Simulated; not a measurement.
```yaml
crystal:
  lattice:
    - [4.91948, 0.00000, 0.00000]
    - [-2.45974, 4.26039, 0.00000]
    - [0.00000, 0.00000, 5.40139]
  atoms:
    - { symbol: Be, position: [0.50000, 0.00000, 0.00000] }
    - { symbol: Be, position: [0.50000, 0.50000, 0.33333] }
    - { symbol: Be, position: [0.00000, 0.50000, 0.66667] }
    - { symbol: F, position: [0.21342, 0.42684, 0.50000] }
    - { symbol: F, position: [0.78658, 0.21342, 0.83333] }
    - { symbol: F, position: [0.57316, 0.78658, 0.16667] }
    - { symbol: F, position: [0.78658, 0.57316, 0.50000] }
    - { symbol: F, position: [0.21342, 0.78658, 0.83333] }
    - { symbol: F, position: [0.42684, 0.21342, 0.16667] }
```

Space group P6₂22; computed pressure about −4 GPa in this cell.

Method: DFT, PAW plane waves, LDA.

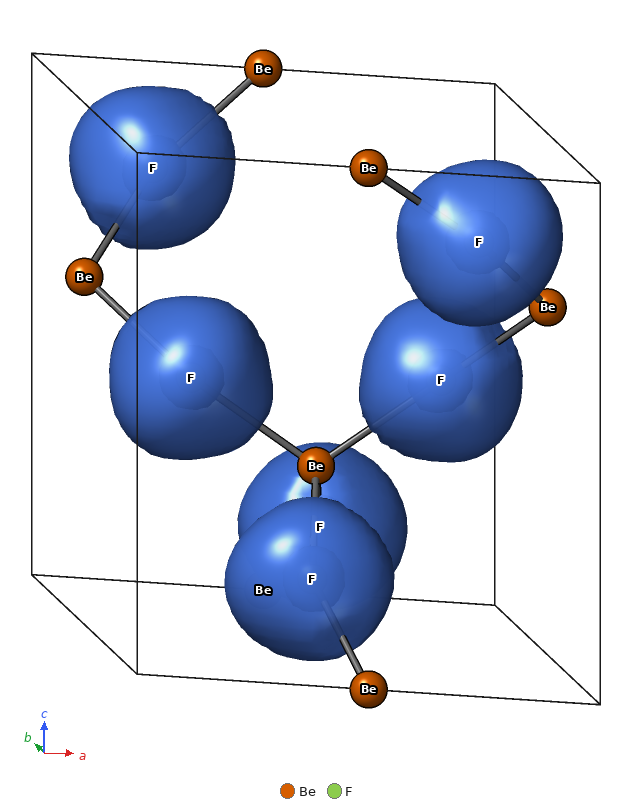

BeF$_{2}$. Isosurface of the ELF at 0.7 (blue), seen slightly off an axis. Core shells and regions of very low density are left out. Sticks mark near contacts.

Q: Describe the localisation domains.

A: At this value the surface marks out six regions wrapped around F (the valence shell of each), counted in one cell of 9 atoms. Any copies at cell faces, edges or corners count once. Profiles from the grid: Be–F (1.56 Å): the ELF peaks at about 0.85 in the valence shell of F, 0.6 Å from its nucleus, and is about 0.80 at the midpoint.

Q: What Bader charges does the calculation give?

A: Electrons move from Be towards F. Bader charges: Be +1.77 and F −0.88 e.

The run behind this (9 atoms in its input) needed 33 s of wall time on 2 threads of AMD EPYC 9R14 (Zen 4), with a peak memory of 0.46 GiB. Launch command: `dft run input.yaml --threads 2 --pin off --max-ram 2560MiB --backend cpu --events-out ev --progress --plain --runs-dir out`. The host was shared, and the program was a development build.
